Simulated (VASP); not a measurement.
# Optical-spectrum calculation of Mo (part 2 of 3)

Continued. System: Mo (P-1, 1 atom in the cell). Method: Kohn-Sham DFT of a periodic cell, LDA, spin-orbit coupling, VASP PAW LDA potentials, recommended, no spin polarisation (VASP 6.6.1); cutoff 350 eV, 9×9×9 k-mesh, methfessel-paxton of 0.1 eV. The structure derives from a Materials Project entry. The settings are looser than a standard set-up, so the numbers are not reference values.

Geometry of the input (Å; fractional positions):
```
-1.5693  1.5696  1.6170
1.5884  -1.5370  1.6036
1.5789  1.5467  -1.5844
Mo -0.0226  0.0181  0.0162
```

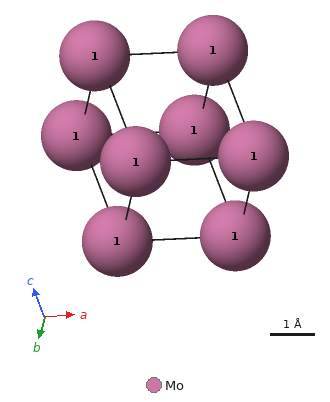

Fig. 1: The structure (spheres-only view of the cell of the calculation, seen at an oblique angle; atoms are numbered from 1 in the order of the input).

Parts of OUTCAR, continued
```
  FORCE on cell =-STRESS in cart. coord.  units (eV):
  Direction    XX          YY          ZZ          XY          YZ          ZX
  --------------------------------------------------------------------------------------
  -------------------------------------------------------------------------------------
  Total       -1.4439138     -0.9834900     -1.9754430     -0.0514792     -0.2200675     -0.1547997
  in kB     -145.5738574    -99.1544184   -199.1620677     -5.1900775    -22.1869709    -15.6067389
  external PRESSURE =    -147.9634478 kB  Pullay stress =       0.0000000 kB

 VOLUME and BASIS-vectors are now :
 -----------------------------------------------------------------------------
  energy-cutoff  :      350.00
  volume of cell :       15.89
      direct lattice vectors                 reciprocal lattice vectors
    -1.569258000  1.569618000  1.617013000    -0.002826372  0.317689612  0.307303257
     1.588420000 -1.537019000  1.603577000     0.313869554 -0.004200169  0.308677153
     1.578901000  1.546662000 -1.584415000     0.314780988  0.319974841 -0.005111701

 POSITION                                       TOTAL-FORCE (eV/Angst)
 -----------------------------------------------------------------------------------
     -1.47959      1.53144      1.58380         0.000000      0.000000      0.000000
 -----------------------------------------------------------------------------------
    total drift:                               -0.000104     -0.000067     -0.000077

  FREE ENERGIE OF THE ION-ELECTRON SYSTEM (eV)
  ---------------------------------------------------
  free  energy   TOTEN  =       -12.2092999751 eV

  energy  without entropy=      -12.2093219537  energy(sigma->0) =      -12.20930730

 electrical conductivity sigma (Mega S m-1) (frequency dependency in vasprun.xml)
  --------------------------------------------------------------------------------------
       0.060       0.001      -0.008
       0.001       0.115      -0.034
      -0.008      -0.034       0.029

  frequency dependent IMAGINARY DIELECTRIC FUNCTION (independent particle, no local field effects) density-density
     E(ev)      X         Y         Z        XY        YZ        ZX
  --------------------------------------------------------------------------------------------------------------
     0.00000     0.00000     0.00000     0.00000     0.00000     0.00000     0.00000
     1.70174    24.63160    19.05549    35.87901     0.46686     0.06837    -0.00969
     3.40348    17.99887    21.19338    17.85902    -0.61814    -0.87339    -0.12247
     5.10522    14.97300    15.76254    14.84813    -0.24011    -0.47097    -0.77713
     6.80695     5.82248     4.97964     6.17386     0.06100     0.07966     0.08645
     8.50869     1.41119     1.27709     1.81363     0.11658     0.29067     0.19920
    10.21043     0.46785     0.46243     0.48400     0.02553     0.03606     0.02728
    11.91217     2.66645     3.11652     2.39696     0.00583     0.22245     0.11896
    13.61391     1.48276     1.58132     1.48643    -0.05149     0.01270     0.03224
    15.31565     1.86303     1.82082     1.61173    -0.00689    -0.01859     0.00329
    17.01739     2.39847     3.04926     2.17561     0.11148     0.38235     0.23801
    18.71912     1.02911     0.95080     1.25594    -0.02959    -0.02575    -0.01931
    20.42086     0.93815     0.97361     0.93684    -0.03028     0.01706    -0.02651
    22.12260     0.51944     0.55150     0.56799     0.03469     0.00051    -0.02803
    23.82434     0.30939     0.28466     0.29159     0.01412     0.01056     0.01928
    25.52608     0.33812     0.33270     0.29214     0.00106    -0.01906    -0.00317
    27.22782     0.24712     0.26377     0.27782     0.00931     0.00215     0.00728
    28.92956     0.23881     0.17986     0.22320     0.00524    -0.01038    -0.01274
    30.63129     0.25133     0.26975     0.27360     0.00978     0.01760     0.00666
    32.33303     0.28902     0.29083     0.30662     0.00366     0.01041     0.00916
    34.03477     0.79288     0.81768     0.82136    -0.00310    -0.02261    -0.01407
    35.73651     2.28563     2.06892     2.35299     0.00187    -0.05626    -0.02823
    37.43825     1.46865     1.55320     1.39650     0.01444     0.02003     0.01905
    39.13999     1.35065     1.46188     1.22965    -0.02904    -0.02680    -0.03552
    40.84172     0.56096     0.55232     0.52492     0.01637     0.02375     0.01825
    42.54346     0.19083     0.20453     0.21368    -0.00376     0.00283     0.00164
    44.24520     0.32093     0.32741     0.30937     0.00205    -0.00746    -0.01684
    45.94694     0.27837     0.28278     0.27980    -0.00979     0.00538    -0.00301
    47.64868     0.32118     0.31371     0.33061     0.01192    -0.01446    -0.01847
    49.35042     0.28315     0.31206     0.26741     0.00066    -0.01506    -0.00054
    51.05216     0.23599     0.22480     0.22287    -0.01707    -0.00978    -0.01096
    52.75389     0.12280     0.11345     0.14524     0.00462    -0.00202    -0.00141
    54.45563     0.10163     0.11185     0.10253    -0.00142    -0.00468     0.00185
    56.15737     0.09239     0.09127     0.09933    -0.00348    -0.00446    -0.00303
    57.85911     0.07704     0.07774     0.07723    -0.00035     0.00110    -0.00290
    59.56085     0.05348     0.05602     0.05920     0.00007     0.00260     0.00164
    61.26259     0.07009     0.08150     0.07711    -0.00010    -0.00016    -0.00183
    62.96433     0.05134     0.04324     0.05104    -0.00164    -0.00036    -0.00051
    64.66606     0.06051     0.07097     0.06158     0.00260     0.00093     0.00299
    66.36780     0.04967     0.04959     0.04847     0.00064    -0.00189    -0.00102
    68.06954     0.03022     0.03184     0.02983    -0.00042    -0.00111    -0.00057
    69.77128     0.03354     0.03173     0.03277    -0.00020    -0.00008     0.00013
    71.47302     0.03848     0.03797     0.04015    -0.00091     0.00123     0.00052
    73.17476     0.03651     0.03793     0.03893     0.00052     0.00159     0.00058
    74.87650     0.03163     0.03270     0.03168    -0.00015    -0.00193    -0.00036
    76.57823     0.02758     0.02770     0.02931    -0.00031    -0.00055    -0.00013
    78.27997     0.01975     0.01785     0.01552    -0.00076    -0.00208    -0.00051
    79.98171     0.01261     0.01215     0.01278     0.00031     0.00021     0.00014
    81.68345     0.01064     0.01264     0.01110     0.00067     0.00012     0.00039
    83.38519     0.01181     0.01198     0.01229     0.00015     0.00068     0.00049
    85.08693     0.01416     0.01293     0.01582     0.00052     0.00065     0.00029
    86.78867     0.01267     0.01242     0.01234    -0.00003     0.00038    -0.00032
    88.49040     0.01411     0.01331     0.01524    -0.00016    -0.00068    -0.00069
    90.19214     0.01226     0.01254     0.01241     0.00023    -0.00007    -0.00031
    91.89388     0.00744     0.00794     0.00800    -0.00017     0.00039    -0.00038
    93.59562     0.01037     0.00997     0.01035     0.00020    -0.00002     0.00047
    95.29736     0.01414     0.01334     0.01429    -0.00009    -0.00078    -0.00065
    96.99910     0.01023     0.01007     0.00946     0.00020     0.00030    -0.00009
    98.70083     0.01182     0.01243     0.01200     0.00040     0.00005    -0.00029
   100.40257     0.01169     0.01144     0.01086     0.00025     0.00087     0.00027
   102.10431     0.01082     0.01086     0.01035    -0.00006     0.00010     0.00025
   103.80605     0.01176     0.01154     0.01167     0.00005     0.00024    -0.00007
   105.50779     0.00870     0.00884     0.00852     0.00007    -0.00004     0.00001
   107.20953     0.00799     0.00826     0.00767    -0.00016    -0.00019    -0.00070
   108.91127     0.00846     0.00853     0.00845    -0.00028    -0.00013     0.00004
   110.61300     0.00916     0.00928     0.00880     0.00036     0.00004    -0.00010
   112.31474     0.00497     0.00502     0.00518    -0.00024     0.00007     0.00006
   114.01648     0.00332     0.00346     0.00332    -0.00011     0.00021     0.00013
   115.71822     0.00158     0.00142     0.00152     0.00006    -0.00006    -0.00033
   117.41996     0.00125     0.00110     0.00144     0.00005     0.00004     0.00000
   119.12170     0.00120     0.00135     0.00146     0.00006     0.00016     0.00005
   120.82344     0.00190     0.00118     0.00141    -0.00009    -0.00008    -0.00007
   122.52517     0.00128     0.00146     0.00122    -0.00010     0.00008     0.00001
   124.22691     0.00162     0.00128     0.00201     0.00008     0.00013     0.00016
   125.92865     0.00179     0.00148     0.00149    -0.00018    -0.00008     0.00005
   127.63039     0.00254     0.00163     0.00183    -0.00022    -0.00002    -0.00019
   129.33213     0.00132     0.00162     0.00113    -0.00009     0.00001    -0.00014
   131.03387     0.00083     0.00097     0.00108     0.00006     0.00008    -0.00001
   132.73561     0.00180     0.00194     0.00245     0.00015     0.00000    -0.00020
   134.43734     0.00109     0.00117     0.00099    -0.00009    -0.00007    -0.00003
   136.13908     0.00110     0.00130     0.00142     0.00025    -0.00016    -0.00007
   137.84082     0.00071     0.00063     0.00045     0.00002     0.00000     0.00003
   139.54256     0.00015     0.00014     0.00019    -0.00001    -0.00003     0.00003
   141.24430     0.00012     0.00010     0.00011    -0.00000     0.00001    -0.00000
   142.94604     0.00009     0.00009     0.00009    -0.00000    -0.00000    -0.00000
   144.64778     0.00008     0.00008     0.00008    -0.00000    -0.00000    -0.00000
   146.34951     0.00008     0.00008     0.00008    -0.00000    -0.00000    -0.00000
   148.05125     0.00007     0.00007     0.00007    -0.00000    -0.00000    -0.00000
   149.75299     0.00007     0.00007     0.00007    -0.00000    -0.00000    -0.00000
   151.45473     0.00007     0.00007     0.00007    -0.00000    -0.00000    -0.00000
   153.15647     0.00006     0.00006     0.00006    -0.00000    -0.00000    -0.00000
   154.85821     0.00006     0.00006     0.00006    -0.00000    -0.00000    -0.00000
   156.55995     0.00006     0.00006     0.00006     0.00000    -0.00000    -0.00000
   158.26168     0.00006     0.00006     0.00006     0.00000     0.00000    -0.00000
   159.96342     0.00005     0.00005     0.00005     0.00000     0.00000    -0.00000
   161.66516     0.00005     0.00005     0.00005     0.00000     0.00000    -0.00000
   163.36690     0.00005     0.00005     0.00005     0.00000     0.00000    -0.00000
   165.06864     0.00005     0.00005     0.00005     0.00000     0.00000     0.00000
   166.77038     0.00005     0.00005     0.00005     0.00000     0.00000     0.00000
   168.47211     0.00005     0.00005     0.00005     0.00000     0.00000     0.00000

  frequency dependent      REAL DIELECTRIC FUNCTION (independent particle, no local field effects) density-density
     E(ev)        X           Y           Z          XY          YZ          ZX
  --------------------------------------------------------------------------------------------------------------
     0.00000    42.90839    43.63921    48.40057     0.20310     1.26704     0.96300
     1.70174    26.66294    23.39936    31.76991     0.47067     1.69343     1.22716
     3.40348    -0.99136    -2.55212    -1.06842     0.81929     1.88901     1.32517
     5.10522   -13.49023   -11.28855   -15.30196    -0.09438    -0.18791    -0.21558
     6.80695    -3.23268    -2.85845    -4.09215    -0.06898    -0.14363    -0.13072
     8.50869    -1.61309    -1.72259    -1.93133    -0.09782    -0.01875    -0.08653
    10.21043     0.19066     0.17491     0.12567     0.01961     0.12569     0.08621
    11.91217     1.33627     1.18101     1.34687     0.20036     0.15498     0.15961
    13.61391     0.24271     0.34295     0.25296    -0.01188     0.23332     0.18934
    15.31565     0.51930     0.38126     0.72792    -0.02537     0.13171     0.09691
    17.01739    -0.12741    -0.32908    -0.11209     0.03471     0.05595     0.05678
    18.71912    -1.20048    -1.21421    -1.14357    -0.01278     0.00839     0.05210
    20.42086    -0.20277    -0.15575    -0.12353     0.00970    -0.04751     0.02239
    22.12260    -0.00416    -0.03376    -0.05765    -0.00620     0.00297     0.02934
    23.82434     0.27529     0.26211     0.28612     0.00723     0.02278    -0.00160
    25.52608     0.47169     0.37967     0.52230     0.01373     0.01018     0.02514
    27.22782     0.59668     0.61213     0.61812     0.01518     0.01713     0.01455
    28.92956     0.84017     0.84226     0.82535     0.00264     0.00841     0.01657
    30.63129     0.99706     0.99749     0.99976     0.00970     0.00607     0.00117
    32.33303     1.39569     1.40162     1.40793     0.00862     0.02818     0.02053
    34.03477     2.45110     2.42946     2.45231     0.02449     0.05039     0.02747
    35.73651     1.23071     1.20641     1.10748     0.02307    -0.04240     0.00058
    37.43825    -0.05353     0.00643     0.10077     0.01583     0.02986     0.02340
    39.13999    -0.64342    -0.45829    -0.72524     0.00075    -0.03384    -0.00767
    40.84172    -0.00859     0.09473    -0.00657     0.01059     0.01228     0.01223
    42.54346     0.12137     0.07329     0.14072     0.00109     0.00833     0.00970
    44.24520     0.28422     0.29129     0.28784     0.00689    -0.02340    -0.00696
    45.94694     0.36710     0.35475     0.37349     0.00322    -0.00304    -0.02085
    47.64868     0.41774     0.41716     0.38737    -0.01028    -0.03871    -0.00754
    49.35042     0.39389     0.40457     0.40843    -0.01044    -0.01303     0.00397
    51.05216     0.41700     0.41905     0.41871    -0.01039    -0.01037    -0.00471
    52.75389     0.50912     0.51214     0.50226    -0.00200     0.00236     0.00329
    54.45563     0.52392     0.52887     0.51829    -0.00064    -0.00343     0.00308
    56.15737     0.57740     0.57787     0.58166     0.00390    -0.00741     0.00073
    57.85911     0.62503     0.62781     0.62497    -0.00131     0.00706    -0.00085
    59.56085     0.65394     0.64968     0.65749     0.00091    -0.00186    -0.00078
    61.26259     0.67106     0.67685     0.66476    -0.00130    -0.00673    -0.00376
    62.96433     0.70226     0.69900     0.69386    -0.00030     0.00194    -0.00094
    64.66606     0.69966     0.69927     0.70519    -0.00094     0.00241     0.00152
    66.36780     0.72233     0.72155     0.72286     0.00074    -0.00178     0.00211
    68.06954     0.73795     0.73690     0.73848     0.00055    -0.00024     0.00005
    69.77128     0.75830     0.75770     0.75883    -0.00133    -0.00122    -0.00150
    71.47302     0.76867     0.76607     0.76885     0.00048    -0.00125     0.00142
    73.17476     0.78408     0.78574     0.78494    -0.00070    -0.00138    -0.00106
    74.87650     0.78503     0.78472     0.78675    -0.00017    -0.00080    -0.00052
    76.57823     0.79696     0.79563     0.79913     0.00023    -0.00039    -0.00024
    78.27997     0.80293     0.80332     0.80232    -0.00000    -0.00078     0.00047
    79.98171     0.81585     0.81659     0.81591     0.00045     0.00098     0.00084
    81.68345     0.82929     0.82932     0.83034     0.00014     0.00042     0.00041
    83.38519     0.83984     0.83987     0.84032     0.00027    -0.00008     0.00081
    85.08693     0.84747     0.84677     0.84642    -0.00002    -0.00114    -0.00032
    86.78867     0.85365     0.85265     0.85415    -0.00051    -0.00081    -0.00053
    88.49040     0.85584     0.85622     0.85597    -0.00003    -0.00027     0.00001
    90.19214     0.86407     0.86402     0.86308     0.00002    -0.00085    -0.00027
    91.89388     0.86861     0.86851     0.86939     0.00006    -0.00029    -0.00012
    93.59562     0.87939     0.87881     0.87917     0.00006    -0.00011    -0.00046
    95.29736     0.88246     0.88172     0.88166     0.00006    -0.00008    -0.00050
    96.99910     0.88709     0.88642     0.88720     0.00010    -0.00018    -0.00026
    98.70083     0.89072     0.89044     0.89123    -0.00010    -0.00037    -0.00031
   100.40257     0.89242     0.89293     0.89357     0.00022    -0.00070    -0.00037
   102.10431     0.89391     0.89327     0.89431    -0.00062    -0.00019     0.00036
   103.80605     0.89457     0.89556     0.89408    -0.00026    -0.00131    -0.00023
   105.50779     0.90184     0.90157     0.90200    -0.00024    -0.00081    -0.00013
   107.20953     0.90149     0.90165     0.90212     0.00025    -0.00015     0.00026
   108.91127     0.90574     0.90571     0.90606    -0.00010     0.00027    -0.00036
   110.61300     0.90607     0.90580     0.90630    -0.00055    -0.00033     0.00029
   112.31474     0.90872     0.90844     0.90875    -0.00030     0.00030     0.00021
   114.01648     0.91255     0.91220     0.91203    -0.00022    -0.00003    -0.00027
   115.71822     0.91600     0.91619     0.91621     0.00001     0.00038     0.00000
   117.41996     0.91987     0.91953     0.92015     0.00014     0.00010     0.00011
   119.12170     0.92332     0.92302     0.92367     0.00006     0.00010     0.00006
   120.82344     0.92535     0.92527     0.92540     0.00009    -0.00020     0.00007
   122.52517     0.92788     0.92765     0.92796    -0.00001     0.00002     0.00004
   124.22691     0.93042     0.93024     0.92995     0.00001     0.00004     0.00002
   125.92865     0.93250     0.93245     0.93209     0.00008    -0.00029    -0.00013
   127.63039     0.93324     0.93404     0.93410     0.00023    -0.00015    -0.00002
   129.33213     0.93546     0.93612     0.93566     0.00016     0.00001    -0.00011
   131.03387     0.93770     0.93744     0.93834    -0.00001     0.00011    -0.00004
   132.73561     0.93933     0.93956     0.93934     0.00004    -0.00062    -0.00017
   134.43734     0.94078     0.94029     0.94108     0.00007    -0.00017     0.00003
   136.13908     0.94144     0.94160     0.94203    -0.00005     0.00006    -0.00003
   137.84082     0.94322     0.94300     0.94303    -0.00001     0.00004    -0.00000
   139.54256     0.94509     0.94504     0.94520    -0.00001    -0.00004     0.00003
   141.24430     0.94673     0.94669     0.94682    -0.00003    -0.00003    -0.00003
   142.94604     0.94824     0.94820     0.94834    -0.00001    -0.00003    -0.00001
   144.64778     0.94964     0.94961     0.94974    -0.00001    -0.00003    -0.00001
   146.34951     0.95096     0.95093     0.95105    -0.00001    -0.00003    -0.00001
   148.05125     0.95221     0.95219     0.95231    -0.00001    -0.00003    -0.00001
   149.75299     0.95341     0.95338     0.95350    -0.00001    -0.00003    -0.00001
   151.45473     0.95456     0.95453     0.95465    -0.00001    -0.00003    -0.00001
   153.15647     0.95565     0.95563     0.95574    -0.00001    -0.00003    -0.00001
   154.85821     0.95671     0.95669     0.95680    -0.00001    -0.00003    -0.00001
   156.55995     0.95772     0.95770     0.95781    -0.00001    -0.00003    -0.00001
   158.26168     0.95870     0.95868     0.95878    -0.00001    -0.00002    -0.00001
   159.96342     0.95964     0.95962     0.95972    -0.00001    -0.00002    -0.00001
   161.66516     0.96054     0.96053     0.96063    -0.00001    -0.00002    -0.00001
   163.36690     0.96142     0.96140     0.96150    -0.00001    -0.00002    -0.00001
   165.06864     0.96226     0.96224     0.96234    -0.00001    -0.00002    -0.00001
   166.77038     0.96308     0.96306     0.96315    -0.00001    -0.00002    -0.00001
   168.47211     0.96387     0.96385     0.96394    -0.00001    -0.00002    -0.00001
```

The command was `mpirun -np 1 vasp_ncl > vasp.out`.
